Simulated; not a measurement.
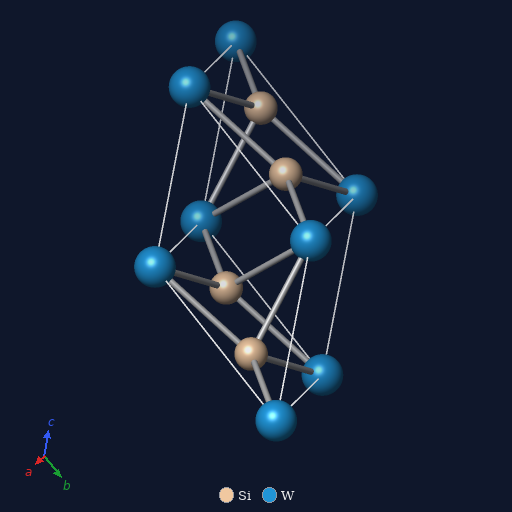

System: Si₂W, space group I4/mmm (No. 139). The picture shows the cell.

Structure:
```yaml
crystal:
  lattice:
    - [-1.60125, 1.60125, 3.90787]
    - [1.60125, -1.60125, 3.90787]
    - [1.60125, 1.60125, -3.90787]
  atoms:
    - { symbol: Si, position: [0.33450, 0.33450, 0.00000] }
    - { symbol: Si, position: [0.66550, 0.66550, 0.00000] }
    - { symbol: W, position: [0.00000, 0.00000, 0.00000] }
```

Calculation: biaxial strain in the xy plane and strain along z of a crystal, fractional coordinates fixed, by plane-wave density functional theory with PAW datasets, free energies less that of the undisturbed cell. Level: PBEsol, no spin polarisation.

```csv
setting,value
wave cutoff,420 eV
k mesh,20×20×20
occupations,Gaussian
smearing width,0.15 eV
k shift,"(0, 0, 0) (mesh steps)"
start,relaxed
```

Describe the result: the map of the energy change over strain zz and strain xx = yy. The grid: strain zz −0.05, −0.025, 0, 0.025, 0.05 ; strain xx = yy −0.05, −0.025, 0, 0.025, 0.05.

At the origin the energy is lower than all eight neighbouring grid points, so a minimum lies at or close to the given structure. The energy change is least, 0 meV/atom, at strain zz of 0 and strain xx = yy of 0, and largest, 262 meV/atom, at strain zz of −0.05 and strain xx = yy of −0.05. Near the origin the softest direction lies along strain zz, turned by about 18° so that strain xx = yy takes the opposite sign; the curvature across the valley is 2.4 times that along it.

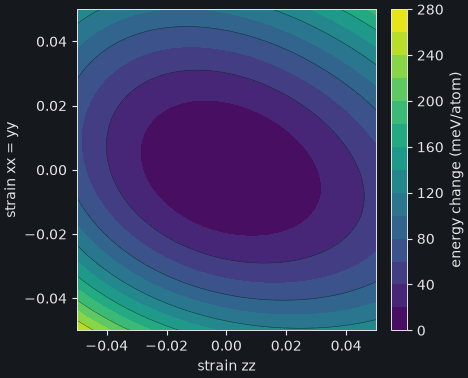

Time and hardware: 25 of the runs behind this (PBEsol single point; inputs of 3 atoms) took 4 to 7.5 s of wall time each (median 5.1 s), on 2 threads of AMD EPYC 9R45 (Zen 5). Launch command: `dft run input.yaml --threads 2 --pin off --max-ram 5120MiB --backend cpu --events-out ev --progress --plain --runs-dir out`. The hosts were shared with other jobs. The program was a development build.
